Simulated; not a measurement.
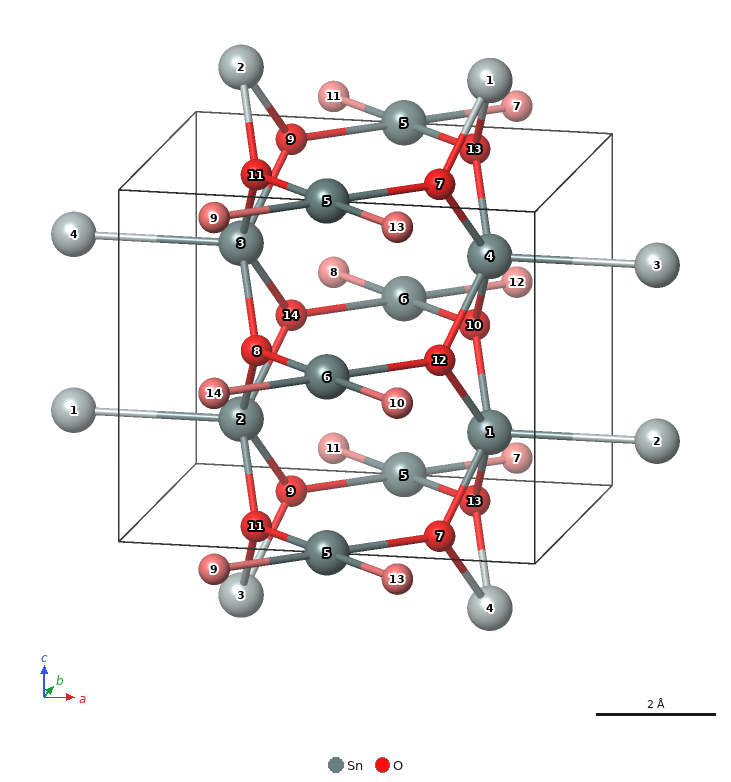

*The starting structure (ball-and-stick view of the cell of the calculation, seen slightly off an axis; neighbours outside the cell are drawn fainter; atoms are numbered from 1 in the order of the input).*

**Geometry relaxation, with input and output: Sn₃O₄ (part 1 of 3)**

System: Sn₃O₄ (14 atoms in the cell).
Method: DFT PBE+D3(BJ), scalar-relativistic, plane waves, PAW, no spin polarisation.

The structure derives from a Materials Project entry. It belongs to a series of runs on one base structure; here: relaxed again under DFT PBE+D3(BJ), scalar-relativistic, plane waves, PAW. Figures and captions count atoms from 1; the log counts them from 0 in places.

## The input
```yaml
crystal:
  lattice:
    - [7.1964843136, 0.0, 0.0066358109]
    - [0.0, 5.8453674166, 0.0]
    - [-0.006895503, 0.0, 6.0986465819]
  atoms:
    - { symbol: Sn, position: [0.7989685332, 0.5000002816, 0.2500171667] }
    - { symbol: Sn, position: [0.2010314668, 0.5000002816, 0.2499828333] }
    - { symbol: Sn, position: [0.2010314668, 0.4999997184, 0.7499828333] }
    - { symbol: Sn, position: [0.7989685332, 0.4999997184, 0.7500171667] }
    - { symbol: Sn, position: [0.5, 0.0, 0.0] }
    - { symbol: Sn, position: [0.5, 0.0, 0.5] }
    - { symbol: O, position: [0.7200340225, 0.2739681733, 1.0000024878] }
    - { symbol: O, position: [0.2799659775, 0.2739681733, 0.4999975122] }
    - { symbol: O, position: [0.2799659775, 0.7260318267, -2.4878e-06] }
    - { symbol: O, position: [0.7200340225, 0.7260318267, 0.5000024878] }
    - { symbol: O, position: [0.279717676, 0.2737734246, -1.9187e-06] }
    - { symbol: O, position: [0.720282324, 0.2737734246, 0.5000019187] }
    - { symbol: O, position: [0.720282324, 0.7262265754, 1.0000019187] }
    - { symbol: O, position: [0.279717676, 0.7262265754, 0.4999980813] }
basis:
  ecutwfc: 420
kpoints:
  mp_grid: { grid: [6, 6, 6] }
hamiltonian:
  xc: pbe
  dispersion: d3bj
scf:
  occupations: { method: gaussian, width: 0.1 }
output:
  forces: true
  stress: true
  eigenvalues: true
relax:
  adjacent_minimum: "off"
  f_tol: 0.005
  max_steps: 50
  cell: { stress_tol: 0.05 }
```

Run on 4 threads of Arm Neoverse V1, 24 GiB of memory available, shared host.

Run as:
```bash
dft run input.yaml --threads 4 --pin off --max-ram 10240MiB --backend cpu --events-out ev --progress --plain --runs-dir out
```

## Log
```
Engine: dft, aarch64-unknown-linux-gnu
Pseudopotentials: kind: paw
Pseudopotential: Sn, paw, valence charge 14, recommended cutoff 420 eV (normal), Sn.paw
Pseudopotential: O, paw, valence charge 6, recommended cutoff 420 eV (normal), O.paw
Functional definition: PBE
  parameter kappa = 0.804
  parameter beta = 0.06672455060314922
  exchange = pbe_x(kappa = kappa, mu = beta*pi^2/3)
  correlation = pbe_c(beta = beta)
Crystal: 14 atoms, lattice volume = 256.547 Å³
Basis set: ecut = 420 eV, 4995 PW (Γ), exchange–correlation on 100×80×90 points (8 copies of the dense FFT grid, shifted against one another)
Bands: 80, of which v1, the nominal top of the filled ones, is band 66 counted from 1 (65 counted from 0)
Symmetry: 4 space group operations
Space group: P2/c (ITA 13), of the structure as read, at distance tolerance 6.4e-5 Å
k-points: 80 of 216
Non-local potential: Sn, projectors of the file, l = 0: 2, l = 1: 2, l = 2: 2, l = 3: 2
Non-local potential: O, projectors of the file, l = 0: 2, l = 1: 2, l = 2: 1
PAW form: soft (Blöchl's): semilocal exchange-correlation on the pseudo side does not see the compensation charge
PAW one-centre angular grid: Sn, 590 points (default); XC on 64 Gauss nodes
PAW one-centre angular grid: O, 110 points (default); XC on 64 Gauss nodes
Initial density: superposition of atomic densities (neutral atoms: chi_scale 0, normalization atom), corrected by the library's trained network
Initial wavefunctions: pseudopotential atomic-orbital guess
Functional: x = pbe(κ = 0.804, μ = 0.2195149727645171), c = pbe(β = 0.06672455060314922)
SCF iter   1: F=—  HF=-40683.797837 eV  |F-HF|=—  |Δ(HF+E_count)|=         —  Δρ=3.47e-3  dr2=4.11e-2  ethr=1.77e-3  ⟨swp⟩=6.4  Hψ=25567  notcnv=0  defer=34
preconditioner: auto → Resta (q_TF=auto, 2.442 Å⁻¹)  ε∞=3.2  [insulator: Δε(μ)=0.178 eV  Ē_g=17.916 eV  σ=0.100 eV  W_gap=0.77  n_scr=64 (ndim 8)  ℏωp=26.6 eV  f_vac=0.166  D(μ)=0.20/eV (n_scr^D=0)  ε∞_Penn≈3.2]
SCF iter   2: F=—  HF=-40683.795959 eV  |F-HF|=—  |Δ(HF+E_count)|=   1.88e-3  Δρ=1.89e-3  dr2=1.18e-2  ethr=3.12e-5  ⟨swp⟩=2.1  Hψ=9755  notcnv=0  defer=60
SCF iter   3: F=—  HF=-40683.795463 eV  |F-HF|=—  |Δ(HF+E_count)|=   4.96e-4  Δρ=3.91e-4  dr2=4.69e-4  ethr=8.90e-6  ⟨swp⟩=2.0  Hψ=8035  notcnv=0  defer=60
SCF iter   4: F=—  HF=-40683.795578 eV  |F-HF|=—  |Δ(HF+E_count)|=   1.16e-4  Δρ=3.24e-4  dr2=2.60e-4  ethr=3.55e-7  ⟨swp⟩=2.0  Hψ=10889  notcnv=0  defer=60
SCF iter   5: F=—  HF=-40683.795545 eV  |F-HF|=—  |Δ(HF+E_count)|=   3.31e-5  Δρ=8.67e-5  dr2=2.56e-5  ethr=1.97e-7  ⟨swp⟩=2.0  Hψ=8548  notcnv=0  defer=60
SCF iter   6: F=—  HF=-40683.794990 eV  |F-HF|=—  |Δ(HF+E_count)|=   5.55e-4  Δρ=3.71e-5  dr2=5.10e-6  ethr=1.94e-8  ⟨swp⟩=2.0  Hψ=8021  notcnv=0  defer=64
SCF iter   7: F=—  HF=-40683.794992 eV  |F-HF|=—  |Δ(HF+E_count)|=   1.38e-6  Δρ=4.77e-5  dr2=5.61e-6  ethr=3.87e-9  ⟨swp⟩=2.0  Hψ=8676  notcnv=0  defer=64
SCF iter   8: F=—  HF=-40683.794991 eV  |F-HF|=—  |Δ(HF+E_count)|=   9.16e-7  Δρ=6.89e-6  dr2=1.43e-7  ethr=3.87e-9  ⟨swp⟩=2.0  Hψ=7685  notcnv=0  defer=64
SCF iter   9: F=-40683.794991 eV  HF=-40683.794991 eV  |F-HF|=8.28e-9  |Δ(HF+E_count)|=   1.29e-7  Δρ=1.33e-6  dr2=6.13e-9  ethr=7.58e-11  ⟨swp⟩=11.6  Hψ=27674  notcnv=0
SCF 1 converged in 9 iterations: F = -40683.794991 eV  dr2 = 6.13e-9
  greatest PAW one-centre occupation: 0.995 electrons in one spin orbital (limit 2), on the Sn atom at site 3 (counted from 0), in its partial waves of l = 2
relax step   1: F+E_penalty+E_count = -40683.79499078 eV  Δ(F+E_penalty+E_count) = +0.000e0 eV  max|allowed force component| = 1.390e-2 eV/Å  Δτ_max = 0.0000 Å  P = -1.695 GPa  Ω = 256.547 Å³  (9 SCF iters, dr2 threshold 1.00e-7 eV, accepted)
Crystal: 14 atoms, lattice volume = 246.847 Å³
Basis set: ecut = 420 eV, 4825 PW (Γ), exchange–correlation on 100×80×90 points (8 copies of the dense FFT grid, shifted against one another)
Initial density: handed on by an earlier stage of this run
Initial wavefunctions: those handed on with the density
iter 1 solved again at ethr=4.93e-5 eV; its pass at ethr=3.10e-3 eV (dr2=6.51e-2 eV) is discarded
SCF iter   1: F=—  HF=-40683.774636 eV  |F-HF|=—  |Δ(HF+E_count)|=         —  Δρ=7.19e-3  dr2=6.73e-2  ethr=4.93e-5  ⟨swp⟩=2.3  Hψ=30997  notcnv=0
preconditioner: auto → Resta (q_TF=auto, 2.458 Å⁻¹)  ε∞=3.2  [insulator: Δε(μ)=0.196 eV  Ē_g=18.125 eV  σ=0.100 eV  W_gap=0.81  n_scr=64 (ndim 8)  ℏωp=27.2 eV  f_vac=0.156  D(μ)=0.21/eV (n_scr^D=0)  ε∞_Penn≈3.2]
SCF iter   2: F=—  HF=-40683.757016 eV  |F-HF|=—  |Δ(HF+E_count)|=   1.76e-2  Δρ=3.06e-3  dr2=1.07e-2  ethr=4.93e-5  ⟨swp⟩=2.0  Hψ=9523  notcnv=0
SCF iter   3: F=—  HF=-40683.756371 eV  |F-HF|=—  |Δ(HF+E_count)|=   6.45e-4  Δρ=6.59e-4  dr2=1.05e-3  ethr=8.10e-6  ⟨swp⟩=2.1  Hψ=11299  notcnv=0
SCF iter   4: F=—  HF=-40683.756330 eV  |F-HF|=—  |Δ(HF+E_count)|=   4.09e-5  Δρ=3.22e-4  dr2=2.39e-4  ethr=7.96e-7  ⟨swp⟩=2.1  Hψ=9066  notcnv=0
SCF iter   5: F=—  HF=-40683.756326 eV  |F-HF|=—  |Δ(HF+E_count)|=   4.13e-6  Δρ=1.65e-4  dr2=7.03e-5  ethr=1.81e-7  ⟨swp⟩=2.2  Hψ=9198  notcnv=0
SCF iter   6: F=—  HF=-40683.756322 eV  |F-HF|=—  |Δ(HF+E_count)|=   3.90e-6  Δρ=3.69e-5  dr2=6.18e-6  ethr=5.33e-8  ⟨swp⟩=2.0  Hψ=8142  notcnv=0
SCF iter   7: F=-40683.756324 eV  HF=-40683.756324 eV  |F-HF|=1.15e-7  |Δ(HF+E_count)|=   2.21e-6  Δρ=1.29e-5  dr2=5.68e-7  ethr=1.06e-9  ⟨swp⟩=8.7  Hψ=28710  notcnv=0
SCF 2 converged in 7 iterations: F = -40683.756324 eV  dr2 = 5.68e-7
relax step   2: F+E_penalty+E_count = -40683.75632407 eV  Δ(F+E_penalty+E_count) = +3.867e-2 eV  max|allowed force component| = 8.038e-1 eV/Å  Δτ_max = 0.0440 Å  P = +1.133 GPa  Ω = 246.847 Å³  energy of the carried Pulay correction = +2.975e-2 eV  (7 SCF iters, dr2 threshold 1.40e-6 eV, rejected (line search))
Crystal: 14 atoms, lattice volume = 250.448 Å³
Basis set: ecut = 420 eV, 4921 PW (Γ), exchange–correlation on 100×80×90 points (8 copies of the dense FFT grid, shifted against one another)
iter 1 solved again at ethr=5.00e-5 eV; its pass at ethr=3.10e-3 eV (dr2=6.60e-2 eV) is discarded
SCF iter   1: F=—  HF=-40683.841306 eV  |F-HF|=—  |Δ(HF+E_count)|=         —  Δρ=7.05e-3  dr2=6.62e-2  ethr=5.00e-5  ⟨swp⟩=2.0  Hψ=33923  notcnv=0
preconditioner: auto → Resta (q_TF=auto, 2.452 Å⁻¹)  ε∞=3.2  [insulator: Δε(μ)=0.187 eV  Ē_g=18.076 eV  σ=0.100 eV  W_gap=0.79  n_scr=64 (ndim 8)  ℏωp=27.0 eV  f_vac=0.165  D(μ)=0.17/eV (n_scr^D=0)  ε∞_Penn≈3.2]
SCF iter   2: F=—  HF=-40683.821696 eV  |F-HF|=—  |Δ(HF+E_count)|=   1.96e-2  Δρ=2.75e-3  dr2=7.07e-3  ethr=5.00e-5  ⟨swp⟩=2.0  Hψ=11415  notcnv=0
SCF iter   3: F=—  HF=-40683.821337 eV  |F-HF|=—  |Δ(HF+E_count)|=   3.60e-4  Δρ=8.53e-4  dr2=1.03e-3  ethr=5.35e-6  ⟨swp⟩=2.6  Hψ=10943  notcnv=0
SCF iter   4: F=—  HF=-40683.821624 eV  |F-HF|=—  |Δ(HF+E_count)|=   2.87e-4  Δρ=3.59e-4  dr2=3.13e-4  ethr=7.80e-7  ⟨swp⟩=2.0  Hψ=8832  notcnv=0
SCF iter   5: F=—  HF=-40683.821673 eV  |F-HF|=—  |Δ(HF+E_count)|=   4.87e-5  Δρ=8.34e-5  dr2=2.13e-5  ethr=2.37e-7  ⟨swp⟩=2.0  Hψ=8585  notcnv=0
SCF iter   6: F=—  HF=-40683.821337 eV  |F-HF|=—  |Δ(HF+E_count)|=   3.35e-4  Δρ=4.17e-5  dr2=4.38e-6  ethr=1.62e-8  ⟨swp⟩=2.0  Hψ=10979  notcnv=0
SCF iter   7: F=—  HF=-40683.821136 eV  |F-HF|=—  |Δ(HF+E_count)|=   2.01e-4  Δρ=3.89e-5  dr2=3.62e-6  ethr=3.32e-9  ⟨swp⟩=2.0  Hψ=9271  notcnv=0
SCF iter   8: F=—  HF=-40683.821136 eV  |F-HF|=—  |Δ(HF+E_count)|=   2.25e-7  Δρ=8.52e-6  dr2=2.09e-7  ethr=2.74e-9  ⟨swp⟩=2.0  Hψ=7704  notcnv=0
SCF iter   9: F=—  HF=-40683.821136 eV  |F-HF|=—  |Δ(HF+E_count)|=   4.00e-8  Δρ=1.64e-6  dr2=1.09e-8  ethr=1.58e-10  ⟨swp⟩=2.0  Hψ=8221  notcnv=0
SCF iter  10: F=—  HF=-40683.821136 eV  |F-HF|=—  |Δ(HF+E_count)|=   5.92e-9  Δρ=4.75e-7  dr2=9.51e-10  ethr=8.28e-12  ⟨swp⟩=2.0  Hψ=8596  notcnv=0
SCF iter  11: F=-40683.821136 eV  HF=-40683.821136 eV  |F-HF|=2.18e-11  |Δ(HF+E_count)|=  5.60e-10  Δρ=1.21e-7  dr2=4.42e-11  ethr=1.00e-12  ⟨swp⟩=7.2  Hψ=25484  notcnv=0
the search or the solves at the SCF's close seem to have found levels that the self-consistency loop had missed (the run counts 1). By its estimate they hold under 1e-12 electrons; where the run keeps them, the occupations were computed again with them
SCF 3 converged in 11 iterations: F = -40683.821136 eV  dr2 = 4.42e-11
  greatest PAW one-centre occupation: 0.995 electrons in one spin orbital (limit 2), on the Sn atom at site 2 (counted from 0), in its partial waves of l = 2
relax step   3: F+E_penalty+E_count = -40683.82113567 eV  Δ(F+E_penalty+E_count) = -2.614e-2 eV  max|allowed force component| = 3.479e-1 eV/Å  Δτ_max = 0.0107 Å  P = +0.818 GPa  Ω = 250.448 Å³  energy of the carried Pulay correction = +1.857e-2 eV  (11 SCF iters, accepted)
Crystal: 14 atoms, lattice volume = 251.648 Å³
Basis set: ecut = 420 eV, 4917 PW (Γ), exchange–correlation on 100×80×90 points (8 copies of the dense FFT grid, shifted against one another)
iter 1 solved again at ethr=3.78e-6 eV; its pass at ethr=3.10e-3 eV (dr2=4.98e-3 eV) is discarded
SCF iter   1: F=—  HF=-40683.838374 eV  |F-HF|=—  |Δ(HF+E_count)|=         —  Δρ=1.77e-3  dr2=5.07e-3  ethr=3.78e-6  ⟨swp⟩=2.3  Hψ=31822  notcnv=0
preconditioner: auto → Resta (q_TF=auto, 2.450 Å⁻¹)  ε∞=3.2  [insulator: Δε(μ)=0.185 eV  Ē_g=18.025 eV  σ=0.100 eV  W_gap=0.77  n_scr=64 (ndim 8)  ℏωp=26.9 eV  f_vac=0.167  D(μ)=0.21/eV (n_scr^D=0)  ε∞_Penn≈3.2]
SCF iter   2: F=—  HF=-40683.837123 eV  |F-HF|=—  |Δ(HF+E_count)|=   1.25e-3  Δρ=7.06e-4  dr2=8.55e-4  ethr=3.78e-6  ⟨swp⟩=3.0  Hψ=12413  notcnv=0
SCF iter   3: F=—  HF=-40683.836428 eV  |F-HF|=—  |Δ(HF+E_count)|=   6.95e-4  Δρ=3.39e-4  dr2=2.58e-4  ethr=6.48e-7  ⟨swp⟩=2.1  Hψ=8539  notcnv=0
SCF iter   4: F=—  HF=-40683.836390 eV  |F-HF|=—  |Δ(HF+E_count)|=   3.86e-5  Δρ=7.74e-5  dr2=2.07e-5  ethr=1.96e-7  ⟨swp⟩=2.0  Hψ=8626  notcnv=0
SCF iter   5: F=—  HF=-40683.836393 eV  |F-HF|=—  |Δ(HF+E_count)|=   3.00e-6  Δρ=2.51e-5  dr2=1.82e-6  ethr=1.57e-8  ⟨swp⟩=2.0  Hψ=8640  notcnv=0
SCF iter   6: F=-40683.836394 eV  HF=-40683.836394 eV  |F-HF|=4.89e-8  |Δ(HF+E_count)|=   1.58e-6  Δρ=9.38e-6  dr2=2.50e-7  ethr=1.06e-9  ⟨swp⟩=8.2  Hψ=26701  notcnv=0
SCF 4 converged in 6 iterations: F = -40683.836394 eV  dr2 = 2.50e-7
relax step   4: F+E_penalty+E_count = -40683.83639415 eV  Δ(F+E_penalty+E_count) = -1.526e-2 eV  max|allowed force component| = 4.305e-2 eV/Å  Δτ_max = 0.0084 Å  P = -0.014 GPa  Ω = 251.648 Å³  energy of the carried Pulay correction = +1.489e-2 eV  (6 SCF iters, dr2 threshold 1.40e-6 eV, accepted)
Crystal: 14 atoms, lattice volume = 251.526 Å³
iter 1 solved again at ethr=2.28e-7 eV; its pass at ethr=3.10e-3 eV (dr2=3.01e-4 eV) is discarded
SCF iter   1: F=—  HF=-40683.837575 eV  |F-HF|=—  |Δ(HF+E_count)|=         —  Δρ=5.08e-4  dr2=3.18e-4  ethr=2.28e-7  ⟨swp⟩=3.0  Hψ=26750  notcnv=0
preconditioner: auto → Resta (q_TF=auto, 2.450 Å⁻¹)  ε∞=3.2  [insulator: Δε(μ)=0.181 eV  Ē_g=18.036 eV  σ=0.100 eV  W_gap=0.75  n_scr=64 (ndim 8)  ℏωp=26.9 eV  f_vac=0.166  D(μ)=0.23/eV (n_scr^D=0)  ε∞_Penn≈3.2]
SCF iter   2: F=—  HF=-40683.837488 eV  |F-HF|=—  |Δ(HF+E_count)|=   8.65e-5  Δρ=2.17e-4  dr2=4.67e-5  ethr=2.28e-7  ⟨swp⟩=2.0  Hψ=11308  notcnv=0
SCF iter   3: F=—  HF=-40683.836922 eV  |F-HF|=—  |Δ(HF+E_count)|=   5.66e-4  Δρ=7.89e-5  dr2=1.05e-5  ethr=3.53e-8  ⟨swp⟩=2.0  Hψ=11460  notcnv=0
SCF iter   4: F=—  HF=-40683.836921 eV  |F-HF|=—  |Δ(HF+E_count)|=   1.19e-6  Δρ=2.39e-5  dr2=1.48e-6  ethr=7.97e-9  ⟨swp⟩=2.0  Hψ=8295  notcnv=0
SCF iter   5: F=—  HF=-40683.836921 eV  |F-HF|=—  |Δ(HF+E_count)|=   2.73e-7  Δρ=1.67e-5  dr2=7.06e-7  ethr=1.12e-9  ⟨swp⟩=2.0  Hψ=8577  notcnv=0
SCF iter   6: F=-40683.836921 eV  HF=-40683.836921 eV  |F-HF|=1.76e-9  |Δ(HF+E_count)|=   5.50e-8  Δρ=5.69e-6  dr2=8.77e-8  ethr=8.77e-11  ⟨swp⟩=5.8  Hψ=27487  notcnv=0
SCF 5 converged in 6 iterations: F = -40683.836921 eV  dr2 = 8.77e-8
relax step   5: F+E_penalty+E_count = -40683.83692137 eV  Δ(F+E_penalty+E_count) = -5.272e-4 eV  max|allowed force component| = 2.048e-2 eV/Å  Δτ_max = 0.0036 Å  P = +0.031 GPa  Ω = 251.526 Å³  energy of the carried Pulay correction = +1.526e-2 eV  (6 SCF iters, dr2 threshold 1.16e-7 eV, accepted)
Crystal: 14 atoms, lattice volume = 251.557 Å³
iter 1 solved again at ethr=5.29e-8 eV; its pass at ethr=3.10e-3 eV (dr2=6.98e-5 eV) is discarded
```

The PBE+D3(BJ) cell relaxation behind this (14 atoms in its input) needed 5.6 min (wall time) on 4 threads of Arm Neoverse V1. The machine was shared, so the time is rough. The program was a development build.
